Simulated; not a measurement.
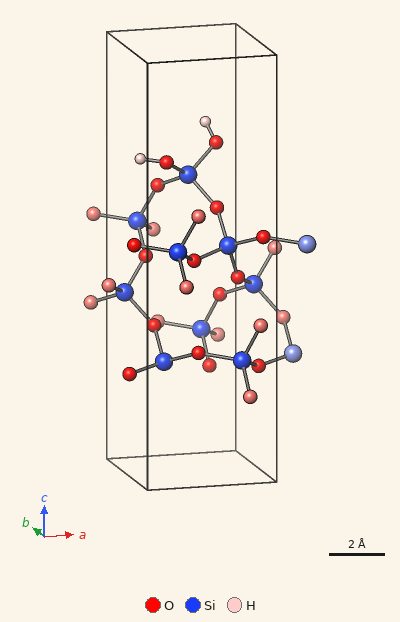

The input geometry (ball-and-stick view of the cell of the calculation, with the vacuum cut short, seen slightly off an axis; neighbours outside the cell are drawn fainter).

**Run report: Si6H2O13, single-point calculation**

The run: single-point calculation of Si6H2O13 (slab, 21 atoms in the cell). Method and program: DFT PBE+D3(BJ), scalar-relativistic, plane waves, PAW, no spin polarisation.

The structure derives from an entry of the Crystallography Open Database. It belongs to a series of runs on one base structure; here: the whole at its places in the relaxed adsorbed structure. Figures and captions count atoms from 1; the log counts them from 0 in places.

## Input
```yaml
crystal:
  lattice:
    - [4.9152816296, 0.0, 0.0]
    - [0.0, 5.4220874143, 0.0]
    - [0.0, 0.0, 26.663651909]
  atoms:
    - { symbol: O, position: [0.7268435887, 0.779771652, 0.3000339198] }
    - { symbol: O, position: [0.931090104, 0.220228348, 0.321772081] }
    - { symbol: Si, position: [0.2330595199, 0.3333333333, 0.3307075852] }
    - { symbol: Si, position: [0.7330595199, 0.0, 0.3415255388] }
    - { symbol: O, position: [0.431090104, 0.1131049854, 0.350461043] }
    - { symbol: O, position: [0.2268435887, 0.5535616813, 0.3721992042] }
    - { symbol: O, position: [0.8420663073, 0.8868950146, 0.3942016519] }
    - { symbol: Si, position: [0.0338809602, 0.6666666667, 0.415939813] }
    - { symbol: O, position: [0.8420663073, 0.4464383187, 0.4376779742] }
    - { symbol: O, position: [0.2295645706, 0.7688010766, 0.4603520589] }
    - { symbol: O, position: [0.4289664114, 0.2142748663, 0.4758157137] }
    - { symbol: Si, position: [0.7278702542, 0.3240417798, 0.4889447176] }
    - { symbol: Si, position: [0.2366637253, -0.0001172292, 0.4993887089] }
    - { symbol: O, position: [0.9315799469, 0.1062472069, 0.5082039064] }
    - { symbol: O, position: [0.704636336, 0.5256189347, 0.5337068214] }
    - { symbol: O, position: [0.3663514463, 0.9085240655, 0.5522401814] }
    - { symbol: Si, position: [0.5271388074, 0.6715339472, 0.5756466262] }
    - { symbol: O, position: [0.3043284597, 0.4939132841, 0.6032139265] }
    - { symbol: O, position: [0.7712434847, 0.7588382377, 0.6144219695] }
    - { symbol: H, position: [1.1241845971, 0.56871924, 0.6071549424] }
    - { symbol: H, position: [0.7285917239, 0.8863986586, 0.6385143672] }
basis:
  ecutwfc: 420
kpoints:
  mp_grid: { grid: [3, 3, 1] }
hamiltonian:
  xc: pbe
  dispersion: d3bj
scf:
  occupations: { method: gaussian, width: 0.05 }
output:
  forces: true
  eigenvalues: true
  write_density: true
  volumetric_format: npy
efield:
  axis: 3
  dipole_correction: true
  ramp_width: 0.04
```

Command:
```bash
dft run input.yaml --threads 2 --pin off --max-ram 5120MiB --backend cpu --events-out ev --progress --plain --runs-dir out
```

## Output
```
Engine: dft, aarch64-unknown-linux-gnu
Pseudopotentials: kind: paw
Pseudopotential: O, paw, valence charge 6, recommended cutoff 420 eV (normal), O.paw
Pseudopotential: Si, paw, valence charge 4, recommended cutoff 420 eV (normal), Si.paw
Pseudopotential: H, paw, valence charge 1, recommended cutoff 420 eV (normal), H.paw
Functional definition: PBE
  parameter kappa = 0.804
  parameter beta = 0.06672455060314922
  exchange = pbe_x(kappa = kappa, mu = beta*pi^2/3)
  correlation = pbe_c(beta = beta)
Crystal: 21 atoms, lattice volume = 710.615 Å³
Basis set: ecut = 420 eV, 13879 PW (Γ), exchange–correlation on 72×80×360 points (8 copies of the dense FFT grid, shifted against one another)
Bands: 73, of which v1, the nominal top of the filled ones, is band 52 counted from 1 (51 counted from 0)
Symmetry: 1 space group operations
Space group: P1 (ITA 1), of the structure as read, at distance tolerance 8.9e-5 Å
k-points: 5 of 9 (time reversal used)
Non-local potential: O, projectors of the file, l = 0: 2, l = 1: 2, l = 2: 1
Non-local potential: Si, projectors of the file, l = 0: 2, l = 1: 2, l = 2: 2
Non-local potential: H, projectors of the file, l = 0: 2, l = 1: 1
PAW form: soft (Blöchl's): semilocal exchange-correlation on the pseudo side does not see the compensation charge
PAW one-centre angular grid: O, 110 points (default); XC on 64 Gauss nodes
PAW one-centre angular grid: Si, 110 points (default); XC on 64 Gauss nodes
PAW one-centre angular grid: H, 110 points (default); XC on 64 Gauss nodes
Initial density: superposition of atomic densities (neutral atoms: chi_scale 0, normalization atom), corrected by the library's trained network
Initial wavefunctions: pseudopotential atomic-orbital guess
Functional: x = pbe(κ = 0.804, μ = 0.2195149727645171), c = pbe(β = 0.06672455060314922)
SCF iter   1: F=—  HF=-11240.446905 eV  |F-HF|=—  |Δ(HF+E_count)|=         —  Δρ=3.99e-3  dr2=7.46e-2  ethr=1.77e-3  p=0.306 e·Å  D=7.79e-2 V/Å  ΔV_dip=-2.08 eV  dr2_dipole=1.93e-3  V_vac-E_F(+/−)=4.71/6.78 eV  ⟨swp⟩=7.2  Hψ=1842  notcnv=0  defer=66
efield: sawtooth ramp at fractional position 0.9493 (placed from the atoms, in the widest stretch of the axis that holds none; the zero of the levels goes with the place), width 0.0400; the density the first Hamiltonian is built on has a dipole p = 0.306 e·Å; the dipole correction subtracts the counter field D = 7.79e-2 V/Å, which shifts the + side's vacuum level by -2.08 eV against the − side's; the planar-averaged density in the ramp window peaks in size at 8.1e-7 e/Å³
preconditioner: auto → Resta (q_TF=auto, 1.981 Å⁻¹)  ε∞=1.8  [insulator: Δε(μ)=0.487 eV  Ē_g=15.412 eV  σ=0.050 eV  W_gap=1.00  n_scr=104 (ndim 8)  ℏωp=14.2 eV  f_vac=0.620  D(μ)=0.00/eV (n_scr^D=0)  ε∞_Penn≈1.8  vacuum switching on, ρ_ref=1.7e-2 e/Å³]
SCF iter   2: F=—  HF=-11240.443497 eV  |F-HF|=—  |Δ(HF+E_count)|=   3.41e-3  Δρ=4.75e-3  dr2=1.85e-1  ethr=7.17e-5  p=0.274 e·Å  D=6.97e-2 V/Å  ΔV_dip=-1.86 eV  dr2_dipole=7.59e-4  V_vac-E_F(+/−)=4.80/6.66 eV  ⟨swp⟩=3.0  Hψ=677  notcnv=0  defer=65
SCF iter   3: F=—  HF=-11240.477809 eV  |F-HF|=—  |Δ(HF+E_count)|=   3.43e-2  Δρ=6.40e-3  dr2=4.45e-1  ethr=7.17e-5  p=0.260 e·Å  D=6.63e-2 V/Å  ΔV_dip=-1.77 eV  dr2_dipole=9.40e-4  V_vac-E_F(+/−)=5.00/6.77 eV  ⟨swp⟩=3.0  Hψ=582  notcnv=0  defer=65  recentre
SCF iter   4: F=—  HF=-11240.434375 eV  |F-HF|=—  |Δ(HF+E_count)|=   4.34e-2  Δρ=1.38e-3  dr2=1.24e-2  ethr=7.17e-5  p=0.272 e·Å  D=6.93e-2 V/Å  ΔV_dip=-1.85 eV  dr2_dipole=3.88e-5  V_vac-E_F(+/−)=4.85/6.70 eV  ⟨swp⟩=2.0  Hψ=641  notcnv=0  defer=68
SCF iter   5: F=—  HF=-11240.433949 eV  |F-HF|=—  |Δ(HF+E_count)|=   4.27e-4  Δρ=7.17e-4  dr2=4.65e-3  ethr=1.19e-5  p=0.264 e·Å  D=6.73e-2 V/Å  ΔV_dip=-1.80 eV  dr2_dipole=5.76e-6  V_vac-E_F(+/−)=4.86/6.65 eV  ⟨swp⟩=2.2  Hψ=533  notcnv=0  defer=68
SCF iter   6: F=—  HF=-11240.433871 eV  |F-HF|=—  |Δ(HF+E_count)|=   7.71e-5  Δρ=2.12e-4  dr2=2.99e-4  ethr=4.47e-6  p=0.265 e·Å  D=6.74e-2 V/Å  ΔV_dip=-1.80 eV  dr2_dipole=7.28e-7  V_vac-E_F(+/−)=4.86/6.65 eV  ⟨swp⟩=1.0  Hψ=296  notcnv=0  defer=68
SCF iter   7: F=—  HF=-11240.433939 eV  |F-HF|=—  |Δ(HF+E_count)|=   6.77e-5  Δρ=4.16e-5  dr2=1.09e-5  ethr=2.88e-7  p=0.265 e·Å  D=6.74e-2 V/Å  ΔV_dip=-1.80 eV  dr2_dipole=4.00e-9  V_vac-E_F(+/−)=4.85/6.65 eV  ⟨swp⟩=2.0  Hψ=359  notcnv=0  defer=68
SCF iter   8: F=—  HF=-11240.433930 eV  |F-HF|=—  |Δ(HF+E_count)|=   9.16e-6  Δρ=1.71e-5  dr2=2.00e-6  ethr=1.04e-8  p=0.265 e·Å  D=6.74e-2 V/Å  ΔV_dip=-1.80 eV  dr2_dipole=5.95e-9  V_vac-E_F(+/−)=4.85/6.65 eV  ⟨swp⟩=2.0  Hψ=564  notcnv=0  defer=69
SCF iter   9: F=—  HF=-11240.433931 eV  |F-HF|=—  |Δ(HF+E_count)|=   5.57e-7  Δρ=4.51e-6  dr2=1.01e-7  ethr=1.92e-9  p=0.264 e·Å  D=6.74e-2 V/Å  ΔV_dip=-1.80 eV  dr2_dipole=4.50e-10  V_vac-E_F(+/−)=4.85/6.65 eV  ⟨swp⟩=2.0  Hψ=468  notcnv=0  defer=69
SCF iter  10: F=-11240.433931 eV  HF=-11240.433931 eV  |F-HF|=2.07e-9  |Δ(HF+E_count)|=   1.21e-7  Δρ=2.29e-6  dr2=4.28e-8  ethr=9.62e-11  p=0.265 e·Å  D=6.74e-2 V/Å  ΔV_dip=-1.80 eV  dr2_dipole=7.29e-11  V_vac-E_F(+/−)=4.85/6.65 eV  ⟨swp⟩=21.8  Hψ=2709  notcnv=0
SCF 1 converged in 10 iterations: F = -11240.433931 eV  dr2 = 4.28e-8
  greatest PAW one-centre occupation: 0.870 electrons in one spin orbital (limit 2), on the O atom at site 0 (counted from 0), in its partial waves of l = 0
```

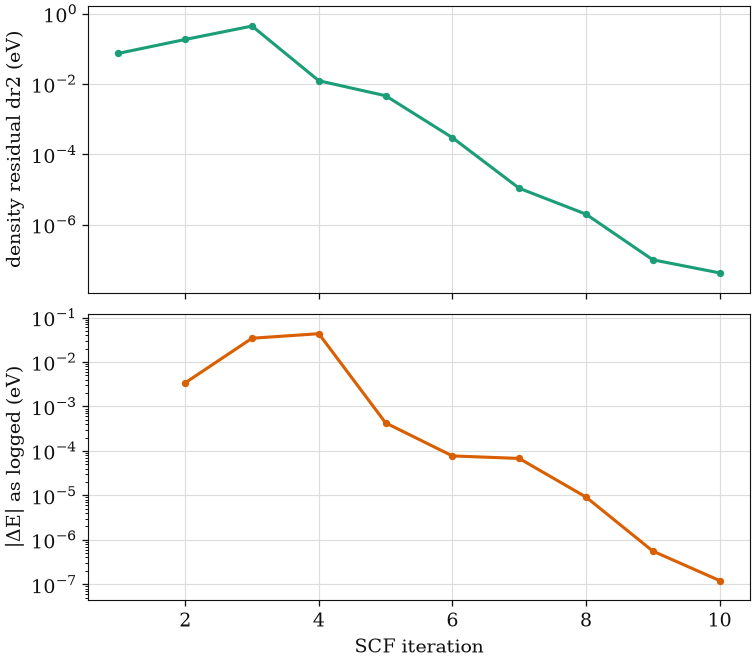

Convergence of the self-consistent field: density residual dr2 and size of the energy change against the SCF iteration. The residual falls unevenly and jumps up by a factor of two or more 2 times on the way down.

```
SCF converged after 10 iterations
Free energy (F): -11240.433931 eV
Harris-Foulkes:  -11240.433931 eV  (|F-HF|=2.07e-9)
Internal energy: -11240.433930 eV  (E = F + TS)
E sigma→0 (E₀):  -11240.433931 eV
Entropy (-TS):   -0.000000 eV (-0.000 meV/atom)
Fermi energy:    -2.199567 eV
Dipole field:    D = 0.067350 V/Å  (p = 0.264493 e·Å, saw-weighted, corrected)
Work function:   Φ+ = 4.8539 eV   Φ− = 6.6497 eV
Levels:          The Fermi level and band energies are counted from a zero that moves with the ramp; work functions are not
--- Per-component energies (eV) ---
  E_band       = -1134.618271
  E_kinetic    = 2601.761280
  E_local      = -76132.912499  (includes V_loc(G=0)·N_el)
  E_nonlocal   = 771.961647
  E_hartree    = 36824.022899
  E_xc         = -1311.901715
  E_vxc        = -1532.462494  (∫ρ·V_xc dr)
  E_paw        = -5143.899038  (= ΣΔE_a)
  E_vpaw       = -493.586172  (= ΣTr[D̂ρ^β])
  E_aug_tail   = 0.030837  (compensation charges beyond the density's cutoff)
  E_efield     = 0.008907  (sawtooth field / dipole correction)
  E_vefield    = 2.539898  (∫n·V_field dr)
  E_ewald      = 31152.644365
  E_disp       = -2.150614  (pairwise vdW)
  E_smearing   = -0.000000  (= −TS)
  E_closure    = -0.000000  (closes the sum)
  Σ components = -11240.433931   (vs F -11240.433931, Δ=0.00e0)
--- Forces (eV/Å), atoms counted from 1 ---
  atom   1  O     -0.24545513     0.46027316     0.56362997
  atom   2  O      1.48332277     1.54728311    -0.48604771
  atom   3  Si    -1.00055234    -0.17164544     2.35635721
  atom   4  Si     0.44198670    -3.64356143    -2.25434220
  atom   5  O     -0.94640883     1.53586856    -0.43444114
  atom   6  O      0.54019696    -0.46414114    -0.93411285
  atom   7  O      0.41577298     0.22819609     1.21259524
  atom   8  Si    -0.77196487     0.40034014     0.02549691
  atom   9  O      0.08192594     0.11797524    -0.04509025
  atom  10  O     -0.00185467    -0.00074238     0.00423046
  atom  11  O      0.00045779     0.00172291     0.00236751
  atom  12  Si     0.00105469    -0.00549476     0.00492079
  atom  13  Si    -0.00847301    -0.00526761    -0.00246973
  atom  14  O     -0.00141804     0.00107751    -0.00459260
  atom  15  O     -0.00593954    -0.00113771    -0.00410410
  atom  16  O      0.00084773     0.00020925    -0.00407924
  atom  17  Si     0.01927981     0.00757385     0.00969544
  atom  18  O     -0.00271209    -0.00738190    -0.00186293
  atom  19  O      0.00387369     0.00011440     0.00253378
  atom  20  H     -0.00358218     0.00293536    -0.00499367
  atom  21  H     -0.00032516    -0.00414730    -0.00574239
  max |Σ_I F_I| component: 5.15e-5 eV/Å
--- Band table (eV; the first three rows and the last of 5) ---
  k-point 0: bands = ["-23.6641", "-23.3931", "-22.9049", "-22.5216", "-22.2349", "-22.0204", "-21.9462", "-21.9199", "-21.6975", "-21.6585", "-21.6179", "-21.5684", "-18.1987", "-12.6358", "-12.5915", "-12.2581", "-11.8794", "-10.1738", "-10.0195", "-9.8402", "-9.8067", "-9.7109", "-9.6427", "-9.5490", "-9.1648", "-7.7011", "-7.4358", "-7.3108", "-7.2263", "-7.1216", "-6.9759", "-6.7027", "-6.6955", "-6.4275", "-6.3127", "-6.2314", "-6.0610", "-5.9193", "-5.7264", "-5.7077", "-5.6431", "-5.5214", "-5.4648", "-5.3724", "-5.1921", "-4.9427", "-4.7610", "-4.6122", "-4.5179", "-3.9454", "-2.6003", "-2.3963", "-2.0405", "1.2202", "2.3253", "3.0073", "3.6082", "3.7838", "4.1031", "4.2968", "4.6291", "4.7757", "4.9042", "5.0000", "5.0756", "5.2020", "5.5015", "5.6775", "5.7002", "6.0863", "6.3682", "6.5108", "6.6858"]
  k-point 1: bands = ["-23.4813", "-23.3166", "-23.0074", "-22.9110", "-22.2388", "-21.9883", "-21.9181", "-21.7652", "-21.6859", "-21.6511", "-21.6222", "-21.5554", "-18.2103", "-13.2270", "-12.6957", "-11.6551", "-11.2451", "-10.4708", "-10.1910", "-10.0536", "-9.8454", "-9.7352", "-9.5768", "-9.3073", "-9.1799", "-7.8428", "-7.5227", "-7.3519", "-7.1614", "-6.9955", "-6.9266", "-6.6791", "-6.5697", "-6.4195", "-6.3404", "-6.2530", "-6.0908", "-6.0063", "-5.8303", "-5.6805", "-5.6069", "-5.5472", "-5.4890", "-5.2616", "-5.1770", "-5.0212", "-4.7801", "-4.6404", "-4.4490", "-4.0661", "-2.5775", "-2.3749", "-1.9452", "1.8827", "2.9044", "3.4379", "3.5940", "3.8435", "4.1810", "4.3166", "4.4033", "4.8049", "4.8800", "4.9609", "5.1085", "5.2336", "5.3154", "5.4905", "5.6679", "5.7716", "5.9824", "6.0478", "6.2794"]
  k-point 2: bands = ["-23.4423", "-23.1948", "-22.9031", "-22.6146", "-22.4753", "-22.2179", "-22.0580", "-21.8570", "-21.6902", "-21.6613", "-21.6310", "-21.5441", "-18.1824", "-12.7383", "-12.4931", "-11.9279", "-11.4416", "-10.7889", "-10.2294", "-9.8198", "-9.7164", "-9.6762", "-9.6345", "-9.3099", "-9.0000", "-7.5965", "-7.5043", "-7.2957", "-7.2383", "-7.0862", "-6.9549", "-6.8065", "-6.7718", "-6.5644", "-6.4304", "-6.3609", "-6.2312", "-6.0546", "-5.9198", "-5.7824", "-5.6395", "-5.5598", "-5.4593", "-5.2070", "-5.0440", "-4.8765", "-4.6793", "-4.5865", "-4.4682", "-3.9408", "-2.7533", "-2.3809", "-1.8692", "2.0409", "3.0826", "3.5752", "3.7276", "4.0478", "4.1852", "4.5187", "4.7467", "4.8046", "4.9037", "5.0998", "5.2449", "5.4356", "5.4980", "5.6391", "5.7968", "5.8719", "6.1108", "6.3080", "6.4420"]
  k-point 4: bands = ["-23.3095", "-23.0832", "-23.0464", "-22.7826", "-22.4456", "-22.2224", "-22.0316", "-21.8639", "-21.7061", "-21.6668", "-21.6086", "-21.5432", "-18.1945", "-12.8474", "-12.5220", "-11.5001", "-11.2568", "-10.9152", "-10.6345", "-9.8906", "-9.7359", "-9.6309", "-9.3512", "-9.3147", "-9.2043", "-7.7448", "-7.6481", "-7.3377", "-7.2474", "-7.0189", "-6.9440", "-6.7792", "-6.6596", "-6.4544", "-6.3956", "-6.2795", "-6.0797", "-5.9963", "-5.8214", "-5.6885", "-5.5600", "-5.4910", "-5.3762", "-5.3025", "-5.2145", "-4.9811", "-4.8430", "-4.7155", "-4.4190", "-3.9898", "-2.6630", "-2.3726", "-1.9538", "2.5729", "3.5128", "3.8901", "4.1118", "4.1547", "4.3529", "4.5670", "4.8008", "4.9502", "4.9791", "5.1523", "5.2953", "5.4158", "5.5747", "5.6620", "5.7286", "5.8338", "5.9867", "6.1496", "6.2677"]
```

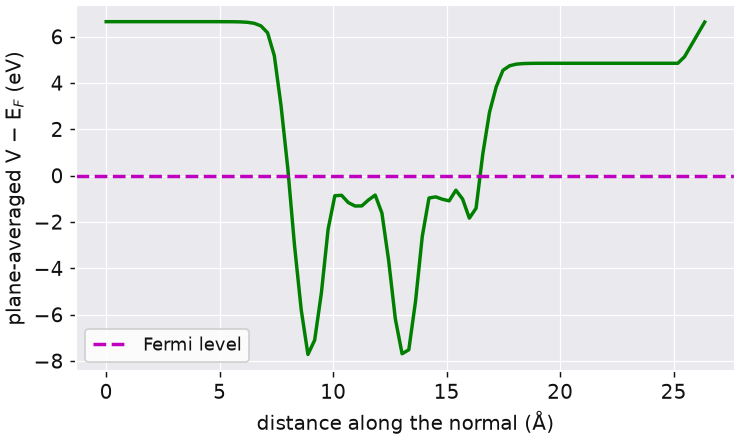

Plane average of the electrostatic potential energy of an electron across the cell, from the Fermi level. The vacuum level lies 4.85 eV above the Fermi level on the upper side and 6.65 eV on the lower.

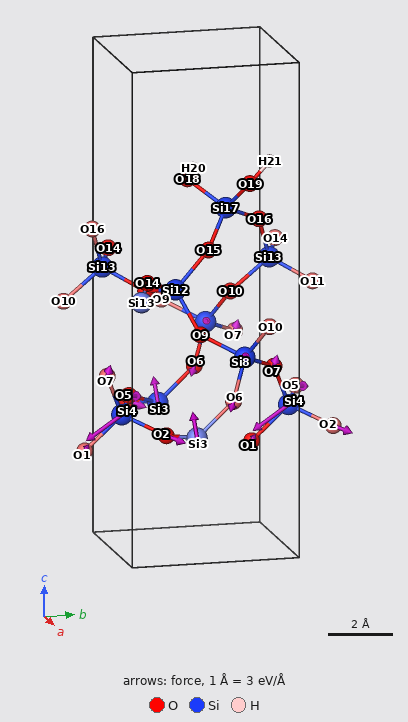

Forces on the atoms as pink arrows (ball-and-stick view of the cell of the calculation, with the vacuum cut short, seen slightly off an axis; neighbours outside the cell are drawn fainter; atoms are numbered from 1 in the order of the input); the smallest are left out. The largest act on Si4 (4.31 eV/Å); Si3 (2.57 eV/Å); O2 (2.20 eV/Å); O5 (1.86 eV/Å), among others. The geometry is not a stationary point of this energy.

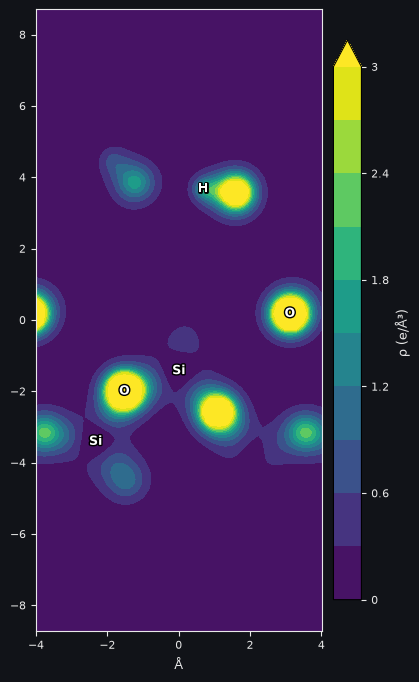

Valence charge density (pseudo) on the (110) plane of the calculation cell, a cut from vacuum to vacuum. The section cuts through Si, O and H sites. Si–O (1.62 Å): ρ is about 1.2 e/Å³ halfway. The density dies away to nearly zero in the vacuum. The fields are those of the smooth PAW valence density.

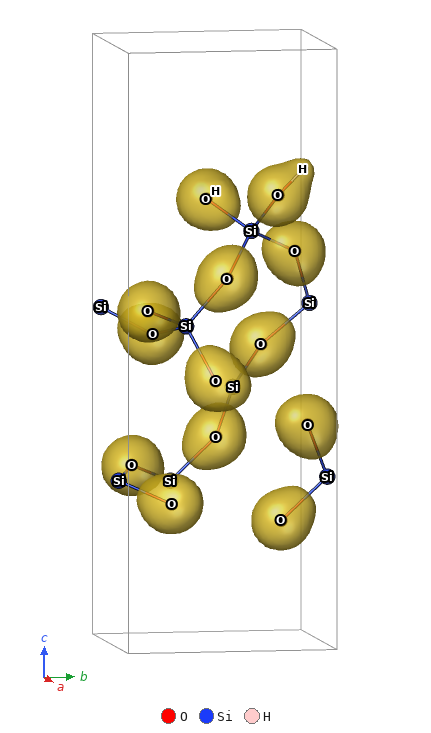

Isosurface of the valence charge density (pseudo) at 0.8 e/Å³ (yellow), seen slightly off an axis. Sticks mark near contacts. At this value the density breaks into separate islands; it holds about 65 % of the electrons treated as valence. On the grid the lowest density along these lines, outside the cores, is 2.1 e/Å³ (O–H, 0.97 Å) and 1 e/Å³ (Si–O, 1.62 Å).

## Summary

- outcome: converged
- electrons treated: 104
- free energy: −11240.4339 eV
- vacuum level above the Fermi level, top face: 4.85 eV
- vacuum level above the Fermi level, bottom face: 6.65 eV
- Fermi energy: −2.200 eV
- gap on the k-point mesh: 0.33 eV
- vacuum level above the Fermi level (upper face): 4.85 eV
- largest force (length of the vector): 4.307 eV/Å
- hardware: 2 threads of Arm Neoverse V2, 24 GiB of memory available, shared host
- wall time: 17 s (CPU time 34 s)
- peak memory: 0.94 GiB
